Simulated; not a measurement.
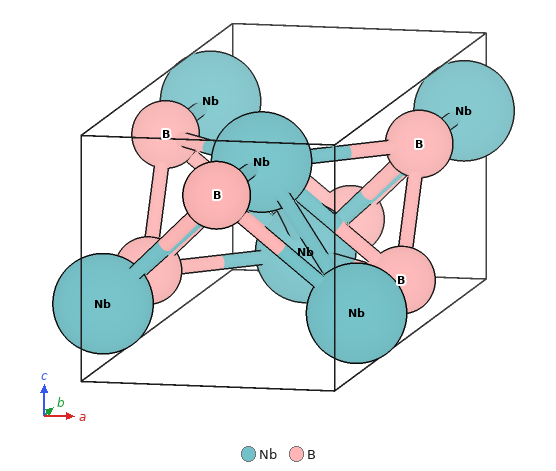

This ball-and-stick model is shown slightly off an axis. The parallelepiped is the conventional unit cell. Cell: a = 3.30 Å, b = 8.74 Å, c = 3.17 Å, α = 90.00°, β = 90.00°, γ = 90.00°.

The cell started as a structure as deposited in the Crystallography Open Database. Earlier steps of the study may have refined or changed the cell and positions. A calculation with the program used it as input.

Characterise what is shown.

Answer. Chemical formula NbB. It belongs to space group Cmcm (No. 63) and has a base-centred orthorhombic lattice. Content of the cell: 4 Nb, 4 B (Z = 4). Counting contacts within bonding distance, the coordination numbers are Nb 13 and B 9. Some metal-metal contacts may not be counted.

Theory: DFT r2SCAN, scalar-relativistic, plane waves, PAW. Numerical settings: plane waves up to 500 eV, k-points about 0.15 Å⁻¹ apart, Gaussian smearing of 0.1 eV, no spin polarisation.

Metal or not?

Answer. No gap: in this calculation bands cross the Fermi level.

What net charge does each kind of atom have (Bader)?

Answer. Nb +1.08 e; B -1.08 e.

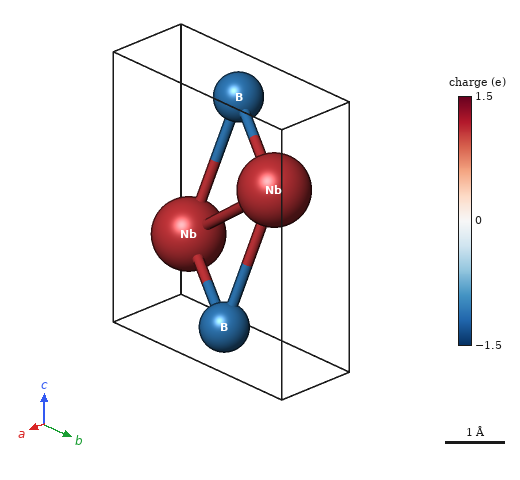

The atoms coloured by those charges. The run's cell of 4 atoms is drawn in a reduced setting, so axes and origin can differ from the first picture.

Is this an equilibrium geometry for the method given?

Answer. Yes. All forces vanish to within 0.01 eV/Å. The pressure is 0.0 GPa, close to zero.

Timing: the r2SCAN single point behind this (4 atoms in its input) took 95 s of wall time on one thread of Intel Xeon 6975P-C (Granite Rapids). The command was `dft run input.yaml --threads 1 --pin off --max-ram 2560MiB --backend cpu --events-out ev --progress --plain --runs-dir out`. The host was shared with other jobs. The program was a development build.
